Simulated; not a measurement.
The compound is YSe (space group Fm-3m, No. 225), taken as the geometry relaxed with DFT PBEsol, scalar-relativistic, plane waves, PAW.

```cif
data_structure
_symmetry_space_group_name_H-M 'Fm-3m'
_symmetry_Int_Tables_number 225
_cell_length_a 5.6890
_cell_length_b 5.6890
_cell_length_c 5.6890
_cell_angle_alpha 90.000
_cell_angle_beta 90.000
_cell_angle_gamma 90.000
_cell_volume 184.12
loop_
_atom_site_label
_atom_site_type_symbol
_atom_site_symmetry_multiplicity
_atom_site_Wyckoff_symbol
_atom_site_fract_x
_atom_site_fract_y
_atom_site_fract_z
_atom_site_occupancy
Y1 Y 4 a 0.00000 0.00000 0.00000 1
Se1 Se 4 b 0.50000 0.00000 0.00000 1
```

Bonds are taken as Se–Y below 3.2 Å. The graph is simplified in the usual way: terminal and isolated atoms are pruned, two-connected atoms become edges.

What net does this leave?

The result is a uninodal 6-connected, three-periodic net: Y and Se are 6-connected nodes. It is the pcu net, known from NaCl, ReO3 and the B-X framework of perovskite. It is a single net, without interpenetration.

| node | links | point symbol | coordination sequence |
| --- | --- | --- | --- |
| Y and Se | 6 | 4¹²·6³ | 6 18 38 66 102 146 198 258 |

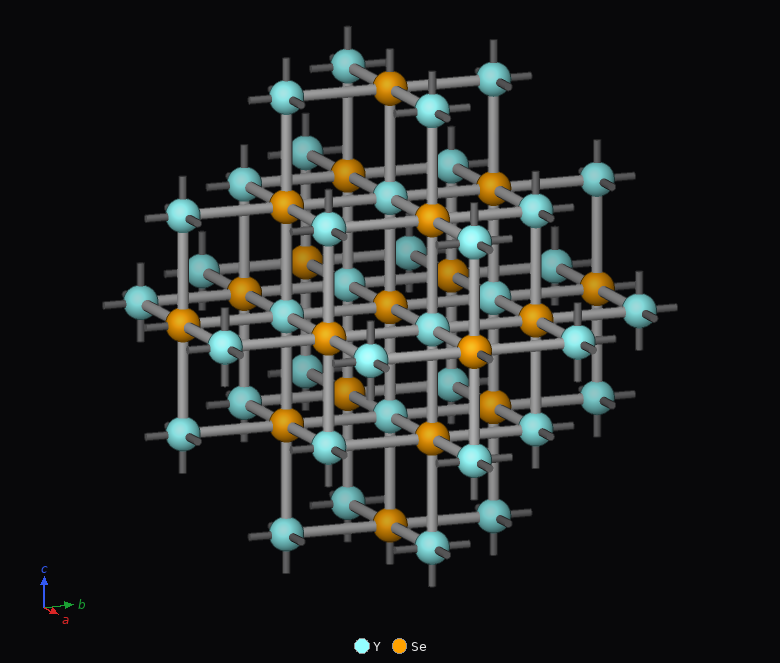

Nodes are coloured by element. Short stubs are edges that leave the cut-out.

Time and hardware: a run of the PBEsol cell relaxation behind this (2 atoms in its input) took 20 s on one thread of Arm Neoverse V1, with a peak memory of 0.38 GiB. Launch command: `dft run input.yaml --threads 1 --pin off --max-ram 2560MiB --backend cpu --events-out ev --progress --plain --runs-dir out`. The host was shared, so the time is rough. The program was a development build.
